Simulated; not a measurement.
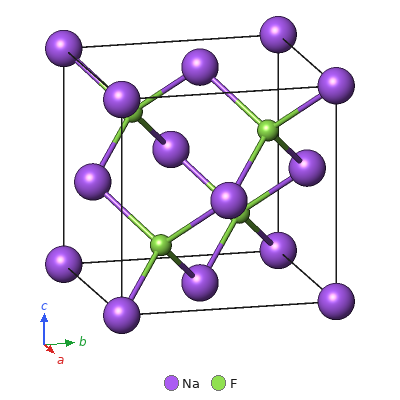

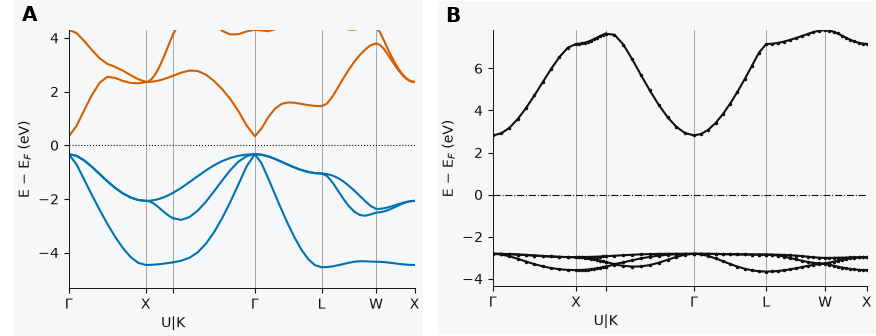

The first picture shows a structure, the second two computed band structures of different materials (energies from the Fermi level, put mid-gap where there is a gap). The structure was calculated with DFT, PBE, plane waves, PAW, no spin polarisation.

> Which plot belongs to the structure shown?

B. The structure is NaF, space group F-43m, 2 atoms in the cell, zincblende type, and the calculation gives a gap of 5.6 eV. The other plot: A is CdTe, space group F-43m, 2 atoms in the cell (PBE, gap 0.7 eV).

Time and hardware: of two timed runs behind this (PBE band structure), the shorter took 0.95 s of wall time and the longer 3.4 s, on 2 threads of Arm Neoverse V2 (where recorded). Some shared hosts; development build.
